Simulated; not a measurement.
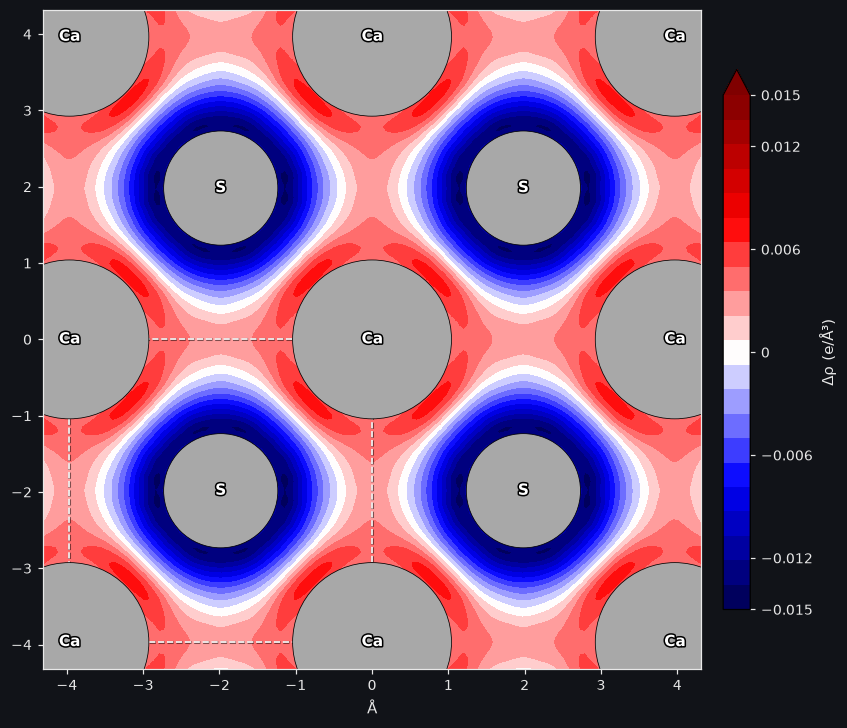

CaS. Difference of the valence pseudo-densities of two functionals at the same geometry, on the (110) plane of the calculation cell: one of PBEsol and r2SCAN less the other.

Both computed with an electronic-structure code (plane waves, PAW), on the same k-point mesh. Grey discs cover the atomic cores.

Q: Which was subtracted from which, and what does the map show?

A: It is PBEsol less r2SCAN. Against r2SCAN, PBEsol gives more density around Ca (+0.005 e/Å³ on average at 1.2 Å from the nucleus) and less density around S (−0.013 e/Å³ on average at 0.9 Å from the nucleus).

Cost: of two timed runs behind this (inputs of 2 atoms), the shorter needed 0.79 s of wall time and the longer 1.7 s, on 2 threads of Arm Neoverse V2. The hosts were shared, and the program was a development build.
